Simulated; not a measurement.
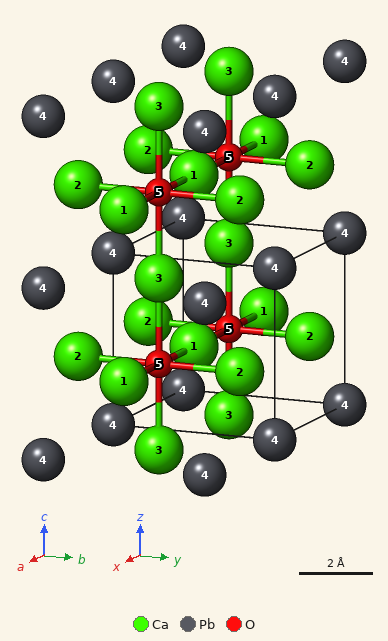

A crystal of Ca3PbO (Pm-3m): the cell is strained equally along x and y and separately along z, with the atoms kept at their fractional coordinates. x, y and z are the Cartesian axes of the input. The picture shows the reference cell. The picture is a ball-and-stick view of the cell of the calculation, repeated 2 × 1 × 2 with one cell outlined, seen slightly off an axis.

Level of theory: DFT PBEsol, scalar-relativistic, plane waves, PAW. (plane-wave cutoff 420 eV; k-point mesh 10 × 10 × 10; occupations gaussian; smearing width 0.15 eV; no spin polarisation). Energies (free energies at the smearing named) are counted from the cell as listed in its source, which wasn't relaxed.

```
CELL_PARAMETERS angstrom
4.84700 0.00000 0.00000
0.00000 4.84700 0.00000
0.00000 0.00000 4.84700
ATOMIC_POSITIONS crystal
Ca 0.00000 0.50000 0.50000
Ca 0.50000 0.00000 0.50000
Ca 0.50000 0.50000 0.00000
Pb 0.00000 0.00000 0.00000
O 0.50000 0.50000 0.50000
```

### What energies does the calculation give on a grid with rows −0.030, −0.015, 0.000, 0.015, 0.030 and columns −0.030, −0.015, 0.000, 0.015, 0.030 (strain along x and y; strain along z)?

Rows: strain along x and y; columns: strain along z; values in meV/atom.

```tsv
	−0.030	−0.015	0.000	0.015	0.030
−0.030	12.5	6.5	4.4	5.8	10.2
−0.015	1.6	−2.3	−2.5	0.7	6.8
0.000	0.3	−1.7	0.0	4.9	12.5
0.015	7.2	7.1	10.5	17.0	26.2
0.030	21.3	23.0	28.1	36.1	46.7
```

In pairs of (strain along x and y; strain along z): the lowest computed point lies at (−0.015, 0.000) (−2.5 meV/atom), the highest at (0.030, 0.030) (46.7 meV/atom). The valley is tilted: raising the in-plane strain is made harder by raising the strain along z. Over the ranges scanned the energy rises more along the first axis, the in-plane strain. The pressure runs from −5.2 GPa at (0.030, 0.030) to 4.0 GPa at (−0.030, −0.030).

Timing: 25 of the runs behind this (PBEsol single point; inputs of 5 atoms) needed 8.8 to 28 s of wall time each (median 19 s), on one thread of Arm Neoverse V2. Launch command: `dft run input.yaml --threads 1 --pin off --max-ram 2560MiB --backend cpu --events-out ev --progress --plain --runs-dir out`. The hosts were shared, and the program was a development build.
